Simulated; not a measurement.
Structure data:

```yaml
crystal:
  lattice:
    - [3.98327, 0.00000, 0.00000]
    - [0.00000, 3.98327, 0.00000]
    - [0.00000, 0.00000, 24.04150]
  atoms:
    - { symbol: Se, position: [0.00000, 0.50000, 0.35462] }
    - { symbol: Zn, position: [0.50000, 0.50000, 0.41319] }
    - { symbol: Se, position: [0.50000, 0.00000, 0.47177] }
    - { symbol: Zn, position: [0.00000, 0.00000, 0.52633] }
    - { symbol: Se, position: [0.00000, 0.50000, 0.59080] }
    - { symbol: Zn, position: [0.50000, 0.50000, 0.64538] }
```

What would you see if this were drawn?

This is ZnSe. Counting shared atoms by their share gives 3 Zn, 3 Se, or 6 atoms. Zn takes three kinds of site: 1d with four Se in a tetrahedral arrangement at 2.44 Å; 1a with four Se in a tetrahedral arrangement at 2.38 to 2.52 Å; 1d with two Se in a bent arrangement at 2.39 Å. Se takes three kinds of site: 1b with two Zn in a bent arrangement at 2.44 Å; 1c with four Zn in a tetrahedral arrangement at 2.38 to 2.44 Å; 1b with four Zn in a tetrahedral arrangement at 2.39 to 2.52 Å. The contacts within bonding distance build ZnSe layers parallel to (001).

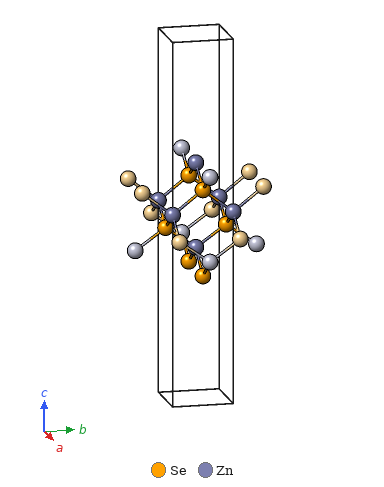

This ball-and-stick model is shown slightly off an axis. One simulation cell is framed, with atoms on its boundary repeated. Atoms outside the box are added where they are bonded to one inside, in fainter colours. Colours: zinc blue, selenium orange.

The structure was taken from a structure based on an entry of the Crystallography Open Database, from which, or from its relaxed cell, a slab was cut. The atoms were relaxed in a fixed cell with DFT PBEsol, scalar-relativistic, plane waves, PAW, but for three held in place.

Some atoms or directions were held in place while the rest relaxed, and force components of up to 1.0 eV/Å remain.

A run of the PBEsol relaxation behind this (6 atoms in its input) took 23 s (wall time) on 2 threads of AMD EPYC 9R45 (Zen 5), with a peak memory of 0.76 GiB. Command: `dft run input.yaml --threads 2 --pin off --max-ram 5120MiB --backend cpu --events-out ev --progress --plain --runs-dir out`. The host was shared, so the time is rough. The program was a development build.
